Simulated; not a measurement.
# Ba2Bi: what the fields show

Input file:

```
crystal:
  lattice:
    - [-2.6770856765, 2.6770856765, 9.6645739641]
    - [2.6770856765, -2.6770856765, 9.6645739641]
    - [2.6770856765, 2.6770856765, -9.6645739641]
  atoms:
    - { symbol: Ba, position: [0.0, 0.5, 0.5] }
    - { symbol: Ba, position: [0.67997654, 0.67997654, 0.0] }
    - { symbol: Ba, position: [0.32002346, 0.32002346, 0.0] }
    - { symbol: Ba, position: [0.5, 0.0, 0.5] }
    - { symbol: Bi, position: [0.86589182, 0.86589182, 0.0] }
    - { symbol: Bi, position: [0.13410818, 0.13410818, 0.0] }
basis:
  ecutwfc: 420
kpoints:
  mp_grid: { grid: [10, 10, 10] }
hamiltonian:
  xc: pbe
scf:
  occupations: { method: gaussian, width: 0.1 }
output:
  forces: true
  stress: true
  eigenvalues: true
  write_density: true
  write_potential: true
  elf: true
  volumetric_format: npy
relax:
  adjacent_minimum: "off"
  f_tol: 0.005
  max_steps: 80
  cell: { stress_tol: 0.05 }
```

Command:

```sh
dft run input.yaml --threads 4 --pin off --max-ram 10240MiB --backend cpu --events-out ev --progress --plain --runs-dir out
```

Below, planes, directions and counts refer to the conventional cell (a = 5.35 Å, b = 5.35 Å, c = 19.28 Å, α = 90.00°, β = 90.00°, γ = 90.00°).

The fields are those of the relaxed geometry.

Space group I4/mmm; a cell that goes back to a database of computed crystals (as listed there, or changed since), not necessarily the ambient phase.

The calculation used an electronic-structure code, DFT PBE, scalar-relativistic, plane waves, PAW.

Core electrons are frozen (PAW), and the valence fields are smoothed inside the atomic spheres.

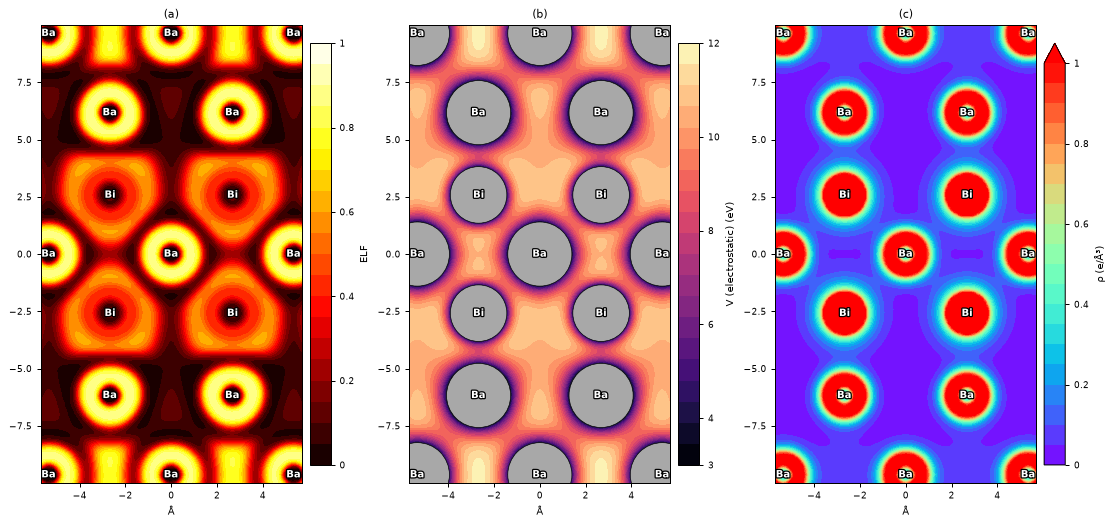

Figure 1. (a) electron localisation function; (b) electrostatic potential (local pseudopotential plus Hartree) felt by an electron; (c) valence charge density (pseudo) on the (100) plane of the conventional cell. Grey discs cover the atomic cores in the potential map.

> What do the fields say about this system?

Atoms in the plane: Ba and Bi. Ba–Bi (3.59 Å): ρ is about 0.12 e/Å³ halfway; the ELF peaks at about 0.55 in the valence shell of Bi, 1.4 Å from its nucleus, and drops to about 0.15 between the two atoms (no shared electron pair shows on this line). Ba–Bi (3.72 Å): the density is about 0.11 e/Å³ at the midpoint; the ELF peaks at about 0.55 in the valence shell of Bi, 1.4 Å from its nucleus, and drops to about 0.15 between the two atoms; no shared electron pair shows on this line. Between the atoms the lowest density in this plane is 0.01 e/Å³. The ELF has a maximum of about 0.80 in the space between the atoms, 2.7 Å from five Ba atoms, on no atom or two-centre bond. The features right at Ba lie inside the PAW spheres, where the map follows smoothed inner orbitals and isn't to be read closely. Outside the cores the potential energy rises away from the atoms and is highest about 2.6 Å from the nearest atoms; its zero is arbitrary.

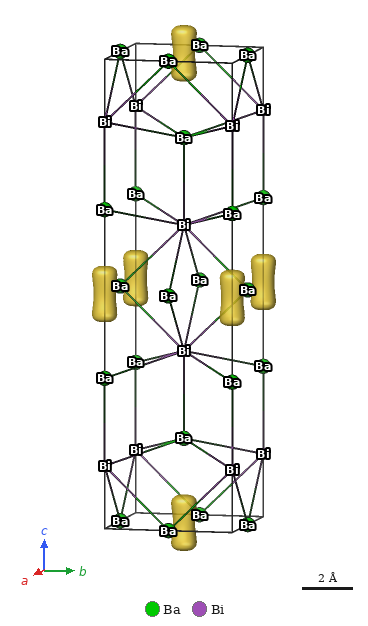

Figure 2. Isosurface of the ELF at 0.65 (yellow), seen slightly off an axis. Only the valence region is drawn (cores and ρ < 0.01 e/Å³ removed). Sticks mark near contacts.

> Identify the bonds, lone pairs and shells in this picture.

The ELF exceeds this value in two pockets between the atoms, centred on no nucleus (multi-centre or interstitial), counted in one cell of 12 atoms. Any copies at cell faces, edges or corners count once.

> Metal or insulator at this level of theory?

It is gapless in this calculation (a metal or semimetal).

Cost: the PBE cell relaxation behind this (6 atoms in its input) took 91 s on 4 threads of Arm Neoverse V1, with a peak memory of 1.3 GiB. The host was shared, and the program was a development build.
